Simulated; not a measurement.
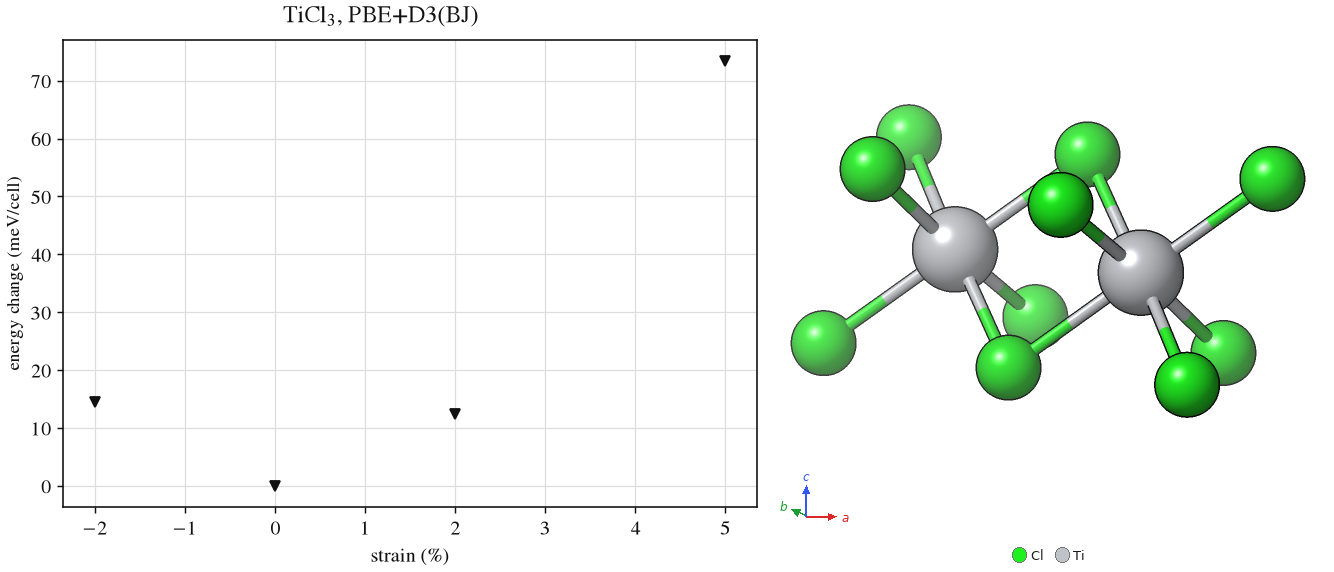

The picture above shows the energy change against strain for TiCl₃ (a slab or sheet, periodic in two directions). The slab (repeated in the plane, vacuum cut away) is drawn beside the plot.

Starting cell:
```
CELL_PARAMETERS angstrom
5.92690 0.00000 0.00000
-2.96350 5.19250 0.00000
0.00000 0.00000 31.77080
ATOMIC_POSITIONS crystal
Cl 0.34454 0.34432 0.45413
Cl 0.00022 0.65568 0.45413
Cl 0.66043 0.00000 0.45847
Ti 0.32544 0.64622 0.50000
Ti 0.67922 0.35378 0.50000
Cl 0.34423 0.00000 0.54153
Cl 0.00443 0.34432 0.54587
Cl 0.66012 0.65568 0.54587
```

Computed with an electronic-structure code: a free-standing sheet under strain in its plane, atoms relaxed at each strain, energy counts from the given unstrained cell, the sheet is isolated along c, plane waves with PAW datasets, Γ-centred k mesh. Level: PBE with D3(BJ), collinear spin.

wave cutoff 420 eV; k mesh 8×8×1; occupations Gaussian; smearing width 0.1 eV; boundary isolated; strain kind along x.

Tabulate the plotted points.

| strain (%) | energy change (meV/cell) |
| --- | --- |
| −2 | 14.55 |
| 0 | 0.00 |
| 2 | 12.47 |
| 5 | 73.39 |

Limits of the calculation: a crossing between the sampled k points may be missed; xc potential rough in thin density.

Wall-clock times with 8 atoms in the input: PBE+D3(BJ) relaxation (3 runs), 4 to 6.2 min each; PBE+D3(BJ) cell relaxation, 4.2 min. They ran on 4 threads of AMD EPYC 7R43 (Zen 3). The times give a sense of scale, and aren't a controlled comparison. The hosts were shared, so the times are rough. The program was a development build.
